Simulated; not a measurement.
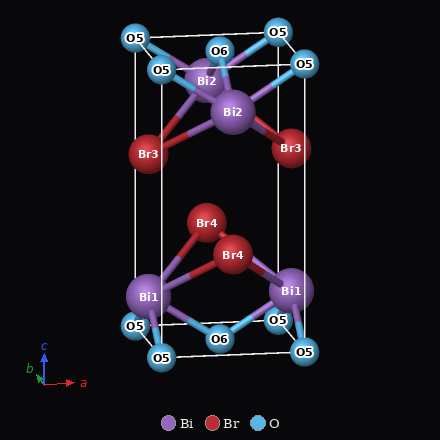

The system is BiBrO (P4/nmm, No. 129; 6 atoms in the cell); the picture shows the reference structure. The energy is mapped over two homogeneous strains (x along [1 0 0], y along [0 1 0], z along [0 0 1] of the conventional cell). Coordinates scanned: (1) strain +e along x and -e along y; (2) strain +e along z and -e/2 along x and y. Nothing is relaxed (fractional coordinates fixed). Grid: 7 × 7 points; 28 points were computed and 21 follow by symmetry. Points are written as (first, second). All energies are given in meV/atom relative to the lowest grid point. These are results of DFT LDA, scalar-relativistic, plane waves, PAW, not measurements. Settings: cutoff 520 eV, k-mesh 8×8×4 in the order of the run's cell vectors, gaussian smearing 0.05 eV, no spin polarisation.

Its coordinates:

```yaml
crystal:
  lattice:
    - [3.88262, 0.00000, 0.00000]
    - [0.00000, 3.88262, 0.00000]
    - [0.00000, 0.00000, 7.88675]
  atoms:
    - { symbol: Bi, position: [0.00000, 0.50000, 0.15756] }
    - { symbol: Bi, position: [0.50000, 0.00000, 0.84244] }
    - { symbol: Br, position: [0.00000, 0.50000, 0.65172] }
    - { symbol: Br, position: [0.50000, 0.00000, 0.34828] }
    - { symbol: O, position: [0.00000, 0.00000, 0.00000] }
    - { symbol: O, position: [0.50000, 0.50000, 0.00000] }
```

Range: strain +e along x and -e along y from −15 to 15 %; strain +e along z and -e/2 along x and y from −11.0 to 11.0 %.

What will the energy surface look like?

The lowest grid point is at (0 %, 0.0 %). No other kind of well shows on this grid. The highest grid point, (−15 %, 11.0 %), lies 412 meV/atom above the lowest. Round the minimum the two coordinates are nearly uncoupled. The gap on the k-mesh is 2.0 eV at the lowest point and runs from 0.8 to 2.5 eV over the map.

```
second ↓, first →  −15  −10   −5   0    5   10   15
             11.0  412  211  108  76  108  211  412
              7.3  341  158   62  32   62  158  341
              3.7  294  125   35   8   35  125  294
              0.0  267  109   26   0   26  109  267
             −3.7  257  109   31   7   31  109  257
             −7.3  260  121   48  25   48  121  260
            −11.0  276  144   74  53   74  144  276
```

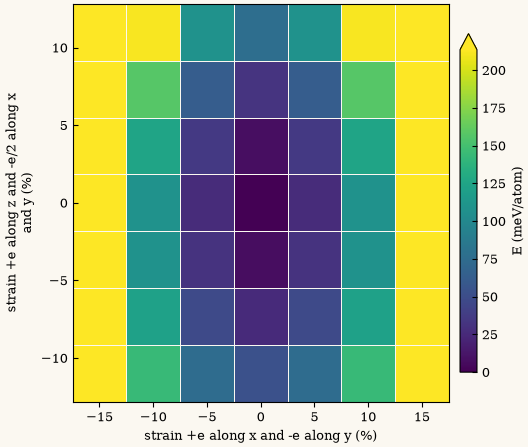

In the figure: one coloured cell a grid point, one colour for all values above the top of the scale.

Each point was launched as `dft run input.yaml --threads 2 --pin off --max-ram 4096MiB --backend cpu --events-out ev --progress --plain --runs-dir out`. The whole map (28 points run) took 10 min on 2 threads of Arm Neoverse N1, on a shared host.
